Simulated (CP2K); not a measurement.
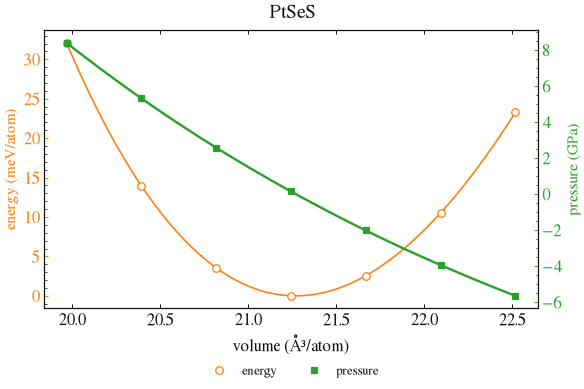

The figure shows the energy and pressure against volume for PtSeS, space group P3m1 (No. 156).

Cell as given: a = 3.682 Å, b = 3.682 Å, c = 5.426 Å, α = 90.00°, β = 90.00°, γ = 120.00°; 3 atoms.

Calculation (CP2K 2026.2): DFT in Gaussian orbitals with a plane-wave density, no spin polarisation; energies at scaled volumes of the given cell, shape and fractions fixed, counted from the fit's minimum, third-order Birch-Murnaghan fit. Level: PBE.

- k mesh: 8×8×5
- occupations: Fermi–Dirac
- smearing width: 0.05 eV
- potentials: GTH PBE with UZH TZVP basis
- density cutoff: 6123 eV
- program settings: ngrids 5, basis sets Pt TZVP-MOLOPT-PBE-GTH-q18, basis sets Se TZVP-MOLOPT-PBE-GTH-q6, basis sets S TZVP-MOLOPT-PBE-GTH-q6, cutoff ry 450 Ry

Give the fitted equation-of-state parameters.

A third-order Birch–Murnaghan fit gives V0 = 21.27 Å³/atom, B0 = 114 GPa and B′ = 4.9.

What does the pressure do across the range?

It falls from 8.40 GPa at volume 19.97 Å³/atom to −5.65 GPa at 22.52 Å³/atom, and changes sign near 21.27 Å³/atom.

Note: spin-orbit coupling left out, heavy elements; the atomic fractions, and in a volume scan the shape, are frozen while scaling, which makes layered, chain and framework solids too stiff.

Run time: the PBE equation of state behind this (3 atoms in its input) took 5.1 min (wall time) on one thread of Arm Neoverse N1. The host was shared with other jobs.
